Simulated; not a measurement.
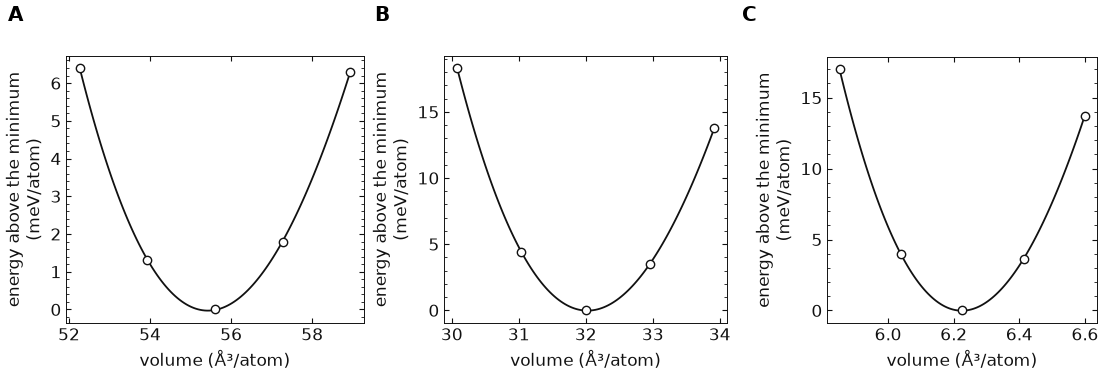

Each panel shows the energy above the minimum against volume for one of these solids: NiH, Fm-3m (No. 225); Sr, Im-3m (No. 229); TlBi₂, P6/mmm (No. 191).

Computed with an electronic-structure code: third-order Birch-Murnaghan fit to density functional energies at scaled volumes of the given relaxed cell, shape and atoms relaxed at each volume (as far as symmetry leaves them free); energies count from the fitted minimum; plane waves with PAW datasets, Γ-centred k mesh. Level: r2SCAN, no spin polarisation.

### Match the panels to the solids.

A is Sr (energy above the minimum from 0.0 meV/atom to 6.4 meV/atom, V0 55.43 Å³/atom, B0 10.2 GPa); B is TlBi₂ (energy above the minimum from 0.0 meV/atom to 18.3 meV/atom, V0 32.02 Å³/atom, B0 44.1 GPa); C is NiH (energy above the minimum from 0.0 meV/atom to 17.0 meV/atom, V0 6.225 Å³/atom, B0 218 GPa).

For NiH, limits of the calculation: no spin polarisation, a magnetic state may lie lower.

Time and hardware: 15 of the runs behind this took 5.5 s to 2 min of wall time each (median 8.9 s), on one thread of Arm Neoverse V1. The hosts were shared, so the times are rough. The program was a development build.
